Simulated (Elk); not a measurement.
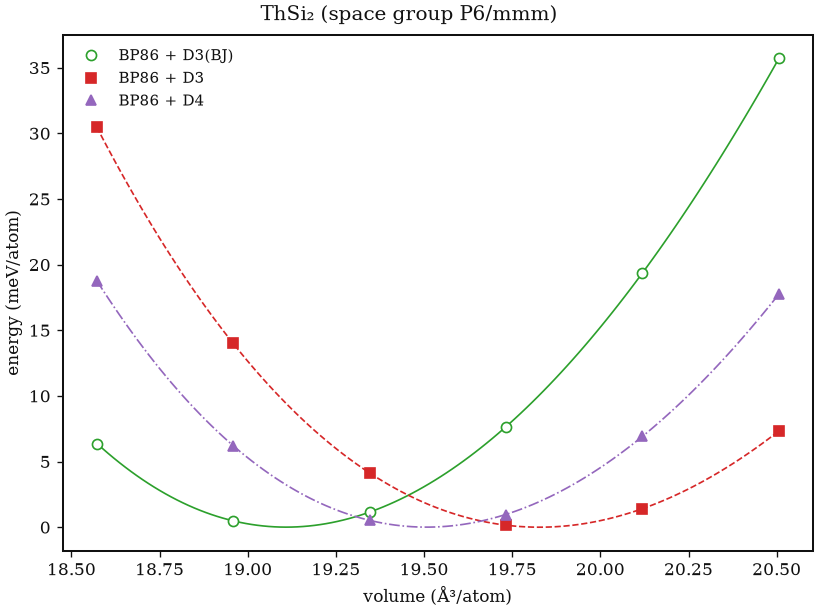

The figure shows the energy against volume, with one curve for each functional, for ThSi₂ (space group P6/mmm).

Calculation (Elk 11.2.3 (patched build)): all-electron LAPW DFT, no spin polarisation; energies at scaled volumes of the given cell, shape and fractions fixed, counted from the fit's minimum, third-order Birch-Murnaghan fit. All runs: no spin polarisation.

k mesh 6×6×5; occupations Fermi–Dirac; smearing width 0.05 eV; potentials APW+lo.

Question: Order the curves by fitted equilibrium volume, smallest first.

Answer: BP86 + D3(BJ) 19.109, BP86 + D4 19.507, BP86 + D3 19.827 Å³/atom.

Question: Order the curves by fitted bulk modulus, smallest first.

Answer: BP86 + D3 107.9, BP86 + D4 122.2, BP86 + D3(BJ) 128.2 GPa.

Note: basis light for moduli; spin-orbit coupling left out, heavy elements; the atomic fractions, and in a volume scan the shape, are frozen while scaling, which makes layered, chain and framework solids too stiff.

The computed values:

BP86 + D3(BJ):
| volume (Å³/atom) | energy (meV/atom) |
| --- | --- |
| 18.57 | 6.37 |
| 18.96 | 0.49 |
| 19.35 | 1.14 |
| 19.73 | 7.64 |
| 20.12 | 19.38 |
| 20.51 | 35.70 |

BP86 + D3:
| volume (Å³/atom) | energy (meV/atom) |
| --- | --- |
| 18.57 | 30.48 |
| 18.96 | 14.01 |
| 19.35 | 4.13 |
| 19.73 | 0.14 |
| 20.12 | 1.42 |
| 20.51 | 7.32 |

BP86 + D4:
| volume (Å³/atom) | energy (meV/atom) |
| --- | --- |
| 18.57 | 18.76 |
| 18.96 | 6.21 |
| 19.35 | 0.52 |
| 19.73 | 0.96 |
| 20.12 | 6.94 |
| 20.51 | 17.76 |

Run time: the BP86+D3(BJ) equation of state behind this (3 atoms in its input) took 2.3 min of wall time on 4 threads of Arm Neoverse N1. The host was shared with other jobs.
